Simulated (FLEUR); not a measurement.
# Energy of TiAl along an even scaling of the cell

System: TiAl (P4/mmm, 2 atoms in the cell).
Method: Kohn-Sham DFT of a periodic cell, PBEsol, all-electron, no spin polarisation (FLEUR MaX-R8.1 (later development tree)).

The 7 runs differ only in the geometry, by an even scaling of the cell at fixed fractional positions. The structure derives from an entry of the Crystallography Open Database.

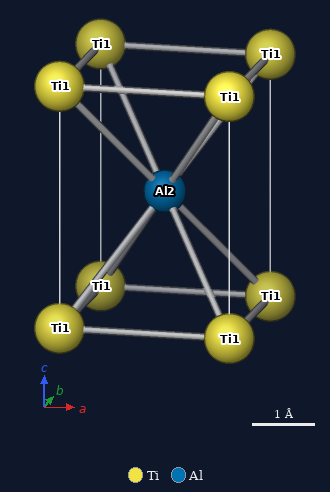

Figure 1. The structure of run 4 (ball-and-stick view of the cell of the calculation, seen slightly off an axis; atoms are numbered from 1 in the order of the input). An atom can appear more than once, as a periodic image.

## Input of run 4
```
<?xml version="1.0" encoding="UTF-8" standalone="no"?>
<fleurInput fleurInputVersion="0.39">
   <comment>
      TiAl                                                                                                
   </comment>
   <calculationSetup>
      <cutoffs Kmax="4.1" Gmax="12.7" GmaxXC="12.7" numbands="0"/>
      <scfLoop itmax="60" minDistance="0.00001" maxIterBroyd="15" imix="Anderson" alpha="0.05" precondParam="0.0" spinf="2.0" sdNocoIR="T"/>
      <coreElectrons ctail="T" frcor="F" kcrel="0" coretail_lmax="0"/>
      <xcFunctional name="PBEs" relativisticCorrections="F"/>
      <magnetism jspins="1"/>
      <soc l_soc="F" theta="0.0" phi="0.0" spav="F"/>
      <expertModes spex="0" secvar="F"/>
      <geometryOptimization l_f="T" forcealpha="1.0" forcemix="BFGS" epsdisp="0.0005" epsforce="0.0002"/>
      <ldaU l_linMix="F" mixParam="0.05" spinf="1.0"/>
   </calculationSetup>
   <cell>
      <bzIntegration valenceElectrons="23.0" mode="hist" fermiSmearingEnergy="0.00183747">
         <kPointListSelection listName="default-1"/>
         <!-- k-points included here -->
         <xi:include xmlns:xi="http://www.w3.org/2001/XInclude" href="kpts.xml"> </xi:include>
      </bzIntegration>
      <!-- symmetry operations included here -->
      <xi:include xmlns:xi="http://www.w3.org/2001/XInclude" href="sym.xml"> </xi:include>
      <bulkLattice scale="1.0">
         <bravaisMatrix>
            <row-1>    5.3617199333275796     0.0000000000000000     0.0000000000000000</row-1>
            <row-2>    0.0000000000000000     5.3617199333275796     0.0000000000000000</row-2>
            <row-3>    0.0000000000000000     0.0000000000000000     7.6705873123638595</row-3>
         </bravaisMatrix>
      </bulkLattice>
   </cell>
   <atomSpecies>
      <species name="Titanium (Ti)" element="Ti" atomicNumber="22">
         <mtSphere radius="2.41" gridPoints="819" logIncrement="0.015"/>
         <atomicCutoffs lmax="10" lnonsphr="10"/>
         <electronConfig flipSpins="F">
            <coreConfig>(1s1/2) (2s1/2) (2p1/2) (2p3/2)</coreConfig>
            <valenceConfig>(3s1/2) (3p1/2) (3p3/2) (4s1/2) (3d3/2) (3d5/2)</valenceConfig>
            <stateOccupation state="(3d3/2)" spinUp="0.400000" spinDown="0.400000"/>
            <stateOccupation state="(3d5/2)" spinUp="0.600000" spinDown="0.600000"/>
         </electronConfig>
         <energyParameters s="4" p="4" d="3" f="4"/>
         <lo type="SCLO" l="0" n="3" eDeriv="0"/>
         <lo type="SCLO" l="1" n="3" eDeriv="0"/>
         <lo type="SCLO" l="1" n="3" eDeriv="1"/>
         <lo type="SCLO" l="2" n="3" eDeriv="2"/>
         <lo type="SCLO" l="3" n="4" eDeriv="2"/>
      </species>
      <species name="Aluminum (Al)" element="Al" atomicNumber="13">
         <mtSphere radius="2.41" gridPoints="819" logIncrement="0.014"/>
         <atomicCutoffs lmax="10" lnonsphr="10"/>
         <electronConfig flipSpins="F">
            <coreConfig>(1s1/2)</coreConfig>
            <valenceConfig>(2s1/2) (2p1/2) (2p3/2) (3s1/2) (3p1/2) (3p3/2)</valenceConfig>
            <stateOccupation state="(3p1/2)" spinUp="0.166667" spinDown="0.166667"/>
            <stateOccupation state="(3p3/2)" spinUp="0.333333" spinDown="0.333333"/>
         </electronConfig>
         <energyParameters s="3" p="3" d="3" f="4"/>
         <lo type="SCLO" l="0" n="2" eDeriv="0"/>
         <lo type="SCLO" l="1" n="2" eDeriv="0"/>
         <lo type="SCLO" l="2" n="3" eDeriv="2"/>
         <lo type="SCLO" l="3" n="4" eDeriv="2"/>
      </species>
   </atomSpecies>
   <atomGroups>
      <atomGroup species="Titanium (Ti)">
         <relPos label="                   1">.0000000000 .0000000000 .0000000000</relPos>
         <force calculate="T" relaxXYZ="TTT"/>
      </atomGroup>
      <atomGroup species="Aluminum (Al)">
         <relPos label="                   2">1.000/2.000 1.000/2.000 1.000/2.000</relPos>
         <force calculate="T" relaxXYZ="TTT"/>
      </atomGroup>
   </atomGroups>
   <output dos="F" band="F" slice="F">
      <checks vchk="F" cdinf="F"/>
      <bandDOS minEnergy="-.5*Htr" maxEnergy="0.5*Htr" sigma="0.015" storeEVData="T"/>
      <vacuumDOS vacdos="F" integ="F" star="F" nstars="0" locx1="0.0" locy1="0.0" locx2="0.0" locy2="0.0" nstm="0" tworkf="0.0"/>
      <unfoldingBand unfoldBand="F" supercellX="1" supercellY="1" supercellZ="1"/>
      <plotting iplot="0" polar="F">
         <plot TwoD="T" vec1="  1.0  0.0  0.0" vec2="  0.0  1.0  0.0" vec3="  0.0  0.0  1.0" zero="  0.0  0.0  0.0" file="plot"/>
      </plotting>
      <chargeDensitySlicing numkpt="0" minEigenval="0.0" maxEigenval="0.0" nnne="0" pallst="F"/>
      <specialOutput eonly="F"/>
      <moessbauerParams electricFieldGradient="T" isomerShift="T" coreHyperfine="T" valenceHyperfine="T"/>
      <magneticCircularDichroism mcd="F" energyLo="-10.0" energyUp="0.0"/>
   </output>
  <!-- We include the file relax.xml here to enable relaxations (see documentation) -->
  <xi:include xmlns:xi="http://www.w3.org/2001/XInclude" href="relax.xml"> <xi:fallback/> </xi:include>
</fleurInput>
```

Command:
```bash
inpgen -f crystal.txt -profile fastHighL; fleur_MPI
```

Lattice vectors (Å) and fractional positions of run 4:
```
   2.837300    0.000000    0.000000
   0.000000    2.837300    0.000000
   0.000000    0.000000    4.059100
Ti  0.000000  0.000000  0.000000
Al  0.500000  0.500000  0.500000
```

Run 3 has the same physical settings and fractional positions; its lattice vectors (Å) are:
```
   2.818257    0.000000    0.000000
   0.000000    2.818257    0.000000
   0.000000    0.000000    4.031857
```

## Results, with one run withheld

```tsv
run	volume per atom (Å³)	free energy per atom, from the lowest run given (meV)
1	15.358	4.28
2	15.685	0.00
3	16.012	?
4	16.338	6.68
5	16.665	16.68
6	16.992	30.57
7	17.319	47.94
```

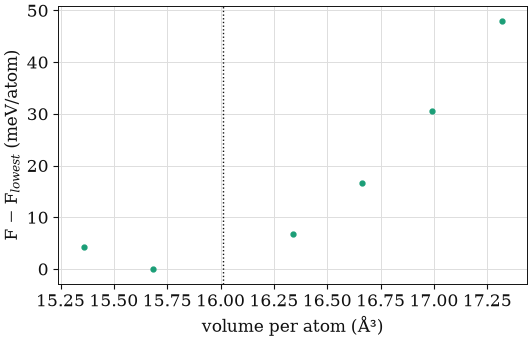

Figure 2. Free energy per atom of the runs given; the dotted line marks run 3.

Fit the runs given and predict run 3.

A cubic polynomial in V^(−2/3) (the Birch–Murnaghan form), fitted to the 6 runs given, misses them by at most 0.01 meV per atom. With x = V^(−2/3) − 0.15512 Å⁻², it reads F = 7.4288 − 4029.5 x + 5.2986e+05 x² − 84515 x³ (meV per atom). At run 3 it gives 0.98 meV per atom, and the run itself gives 0.96. The fit has its minimum at 15.784 Å³ per atom, where V d²F/dV² gives 121 GPa. Cell shape and fractional positions are held, so this is the stiffness under even scaling; the relaxed bulk modulus wasn't computed.

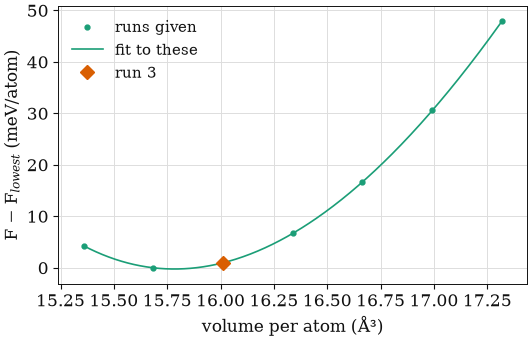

Figure 3. The fit and the withheld run.

## Output (run 3)
```
Welcome to FLEUR        (www.flapw.de)
      MaX-Release 8.1          (www.max-centre.eu)

 ========== k-point set info ==========
 Selected k-point list: default-1
 k-point list type: mesh
 9 x 9 x 7
 Number of k points: 60

 ------------Calculation Setup---------------------------
 Number of MPI-tasks      :            1
 Number of PE/node        :            1
 Number of OMP-threads    :            1
 Most efficient MPI parallelization for:
           1           2           3           4           5           6          10          12          15          20          30          60
 Additional eigenvalue parallelization possible
 Number of basis functions:          332
 Approximate size of matrices (H+S) per k-point:         0.002 GB
 --------------------------------------------------------

 Iteration:     1   Distance:       7.23734574 me/bohr^3

 Iteration:     2   Distance:       6.71358203 me/bohr^3

 Iteration:     3   Distance:       2.63109392 me/bohr^3

 Iteration:     4   Distance:       1.65011559 me/bohr^3

 Iteration:     5   Distance:       0.97730141 me/bohr^3

 Iteration:     6   Distance:       0.18039886 me/bohr^3

 Iteration:     7   Distance:       0.13410493 me/bohr^3

 Iteration:     8   Distance:       0.02458211 me/bohr^3

 Iteration:     9   Distance:       0.01795688 me/bohr^3

 Iteration:    10   Distance:       0.00415546 me/bohr^3

 Iteration:    11   Distance:       0.00100391 me/bohr^3

 Iteration:    12   Distance:       0.00041943 me/bohr^3

 Iteration:    13   Distance:       0.00015288 me/bohr^3

 Iteration:    14   Distance:       0.00011483 me/bohr^3

 Iteration:    15   Distance:       0.00000514 me/bohr^3

 ********************************************************************
 Run finished successfully
 Stop message:
   all done
 ********************************************************************
```

Wall-clock times with 2 atoms in the input: PBEsol equation of state (6 runs), 37 to 45 s each; PBEsol single point, 75 s. They ran on one thread of Arm Neoverse V2. The times give a sense of scale, and aren't a controlled comparison. The hosts were shared with other jobs.
